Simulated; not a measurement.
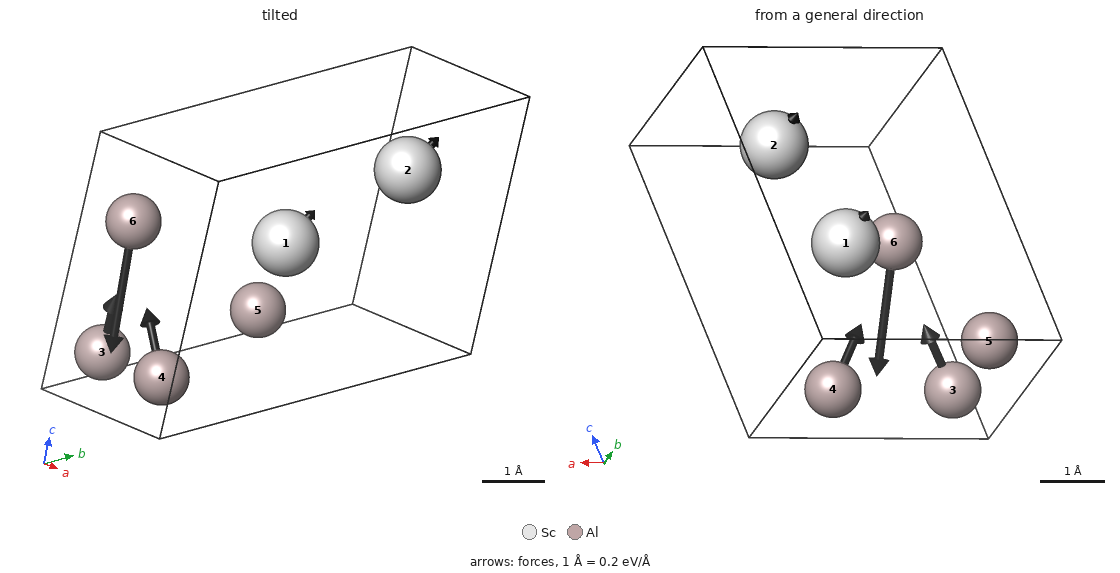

The crystal in a spheres-only representation, seen slightly off an axis and from a general direction. The simulation cell is outlined; an atom on or near a face, edge or corner is repeated at each equivalent position. The arrows are the computed forces on the atoms.

System: ScAl2. The calculation used DFT PBE, scalar-relativistic, plane waves, PAW, with a basis cut at 420 eV, the zone sampled with 8×8×8 points, Gaussian smearing of 0.1 eV, no spin polarisation.

Is the structure at a minimum of the energy?

No. The atoms still feel forces of up to about 0.35 eV/Å, far above a usual threshold of 0.01 to 0.03 eV/Å.

Where does the largest force act?

Al6, about 0.35 eV/Å.

Starting structure: a structure listed in the Materials Project. The cell was then strained or its atoms displaced on purpose. It was run through an electronic-structure code as a DFT input.

Run time: the PBE single point behind this (6 atoms in its input) needed 76 s on one thread of Arm Neoverse N1. The host was shared, so the time is rough. The program was a development build.
